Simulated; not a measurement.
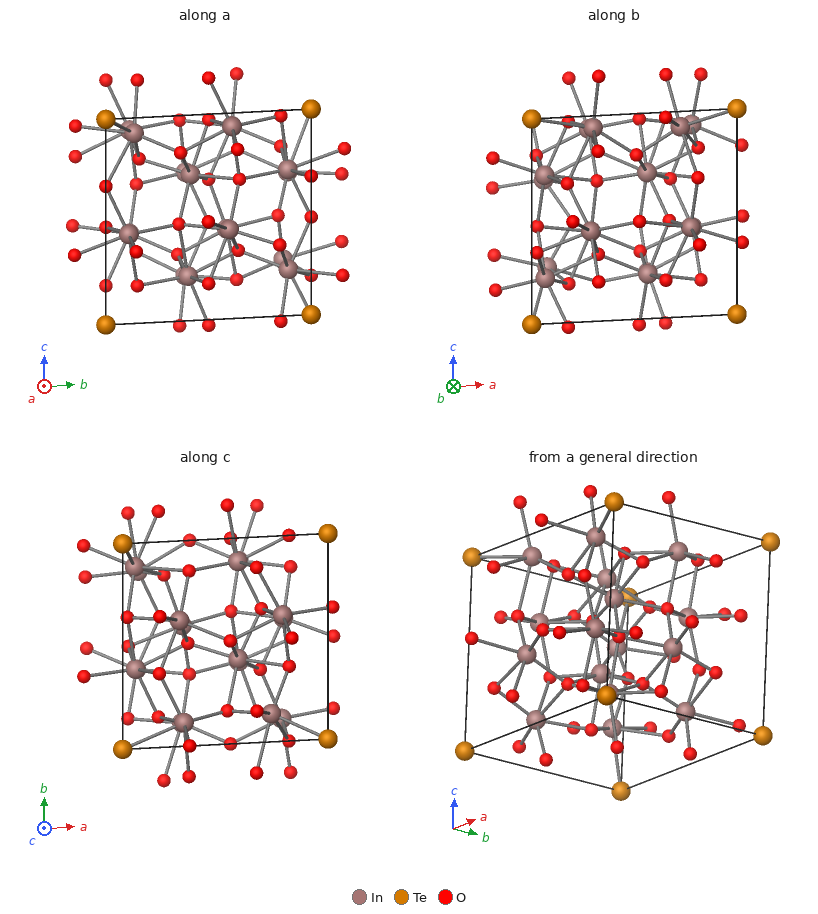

Ball-and-stick representation of a periodic structure, projected along the a axis, along the b axis, along the c axis and from a general direction. Atoms at the boundary of the simulation cell (the box) are drawn once for each face, edge or corner they touch. Some neighbours outside the box are added.

Pairs joined by sticks: In–O up to 2.67 Å, In–Te up to 3.64 Å (cut-off distances).

The composition is In16TeO23.

What is the coordination of O?

Answer. Each O has four In.

What kind of network do the bonds form?

Answer. The bonds build a three-dimensional framework.

Origin of the cell: a structure listed in the Materials Project, repeated into a supercell with a point defect put in. The atoms were relaxed in a fixed cell with the program, DFT PBE, scalar-relativistic, plane waves, PAW.

The PBE relaxation behind this (40 atoms in its input) took 79 s on 4 threads of Intel Xeon 6975P-C (Granite Rapids), with a peak memory of 2.5 GiB. The host was shared, and the program was a development build.
